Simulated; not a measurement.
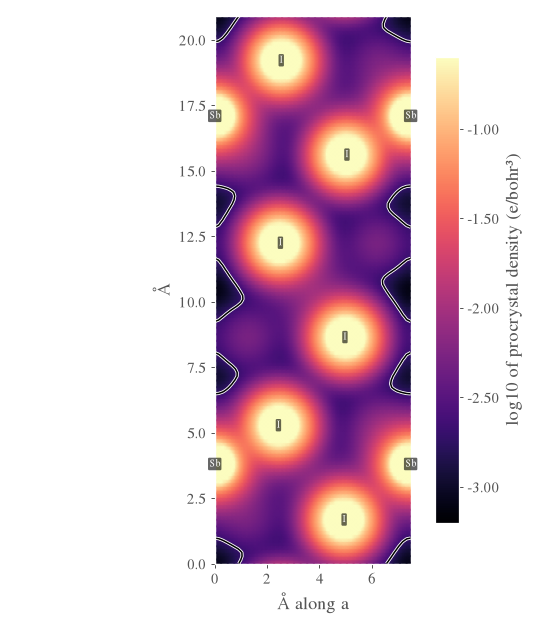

Procrystal electron density of SbI3 in space group R-3, computed on the section y = 0.000 (parallel to a and c; the dashed line is one cell). It is the sum of the densities of spherically averaged neutral Hartree-Fock atoms, not a self-consistent density. The black line is the 0.002 e/bohr³ contour that bounds the voids. From Rb on the atoms have core potentials, so only their outer electrons count.

The cell is taken from a calculation's input that goes back to an entry of the Crystallography Open Database (an earlier step may have relaxed or displaced it).

```xyz
24
Lattice="7.4800 0.0000 0.0000 -3.7400 6.4779 0.0000 0.0000 0.0000 20.9000" Properties=species:S:1:pos:R:3 pbc="T T T"
Sb    0.0000    0.0000    3.8038
Sb    3.7400    2.1593    3.1629
I     1.2847    2.1992    1.6825
I     4.9331    0.0130    1.6825
I     5.0022    4.2657    1.6825
I    -1.2847    6.4379    5.2842
I    -1.1931    2.1463    5.2842
I     2.4777    4.3715    5.2842
Sb    3.7400    2.1593   10.7705
Sb    0.0000    4.3186   10.1295
I    -2.4553    4.3585    8.6491
I     1.1931    2.1722    8.6491
I     1.2622    6.4250    8.6491
I     6.1953    2.1193   12.2509
I     2.5469    4.3056   12.2509
I     2.4777    0.0529   12.2509
Sb    0.0000    4.3186   17.7371
Sb    0.0000    0.0000   17.0962
I     5.0247    0.0399   15.6158
I     4.9331    4.3315   15.6158
I     1.2622    2.1064   15.6158
I     2.4553    4.2786   19.2176
I    -1.1931    6.4649   19.2176
I    -1.2622    2.2122   19.2176
```

Q: What share of the cell is void by this measure?

A: The voids take about 2.9 % of the cell (30 Å³ of 1012.7 Å³) and are bounded by about 110 Å² of surface per cell.

Q: What shape does the empty space take in three dimensions?

A: They are isolated pockets that do not connect across cells.

Q: How low does the density fall, and where?

A: To about 0.00077 e/bohr³ near 0.00, 0.00, 0.50 (fractional), 3.1 Å from the nearest nucleus.

Q: At what density do the voids first join through the crystal?

A: At about 0.003 e/bohr³, as a three-dimensional network.

The PBE+D3(BJ) single point behind this (16 atoms in its input) was stopped at its time limit after 57 s of wall time on 4 threads (processor not recorded). Command: `dft run input.yaml --threads 4 --pin off --max-ram 5120MiB --backend cpu --events-out ev --progress --plain --runs-dir out`. The program was a development build.
